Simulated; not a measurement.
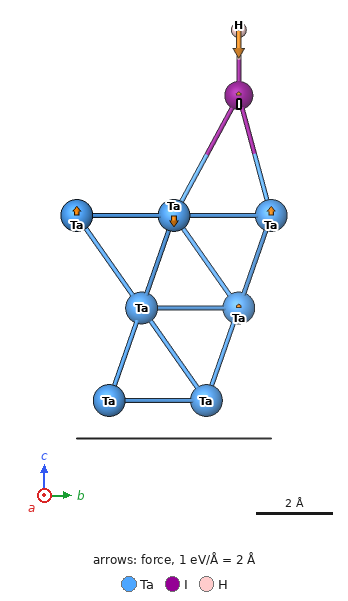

Starting geometry of a slab of composition Ta$_{12}$HI (cut from the Fm-3m phase) with the computed forces as orange arrows. The picture is a ball-and-stick view of the cell of the calculation, outlined in the plane, without the vacuum, seen along the a axis.

Case: 1 HI a cell, upright, over a hollow Ta-Ta-Ta site. The slab is the (1 1 1) face of Ta with HI on it. 4 atoms are held fixed.

Method: DFT PBE+D3(BJ), scalar-relativistic, plane waves, PAW. Settings: plane-wave cutoff 420 eV; k-point mesh 4 × 4 × 1; occupations gaussian; smearing width 0.1 eV; no spin polarisation; dipole correction; atoms relaxed in a fixed cell; force threshold 0.04 eV/Å; at most 100 steps.

Q: What follows when this structure is relaxed?

A: It isn't relaxed: the largest force vector, on the H atom, is 0.38 eV/Å. The final displacements follow the starting forces only in part (cosine between the two patterns 0.57). After 8 accepted moves (9 points after the start) the energy has fallen by 0.234 eV per cell of the calculation. The largest force component left free by the constraints goes from 0.38 to 0.027 eV/Å. 1 step only repeated the SCF at the same geometry. The largest move is that of the I atom, 0.67 Å along the normal (−c). By element the largest moves are I 0.67 Å, H 0.53 Å, Ta 0.29 Å. The cell stays as it was. Some distances before and after: I–Ta 3.592 → 2.985 Å, Ta–Ta 2.976 → 2.793 Å, H–I 1.726 → 1.861 Å, Ta–Ta 2.976 → 3.083 Å. Bond angles that change, for instance: Ta–I–H 151.6° → 143.9°.

Limits of the set-up: the periodic images lie only 5.9 Å apart, so the values are limited by the cell's size.

The PBE+D3(BJ) relaxation behind this (14 atoms in its input) took 1.9 min of wall time on 4 threads of Arm Neoverse V1, with a peak memory of 1.5 GiB. Command: `dft run input.yaml --threads 4 --pin off --max-ram 10240MiB --backend cpu --events-out ev --progress --plain --runs-dir out`. The host was shared, so the time is rough. The program was a development build.
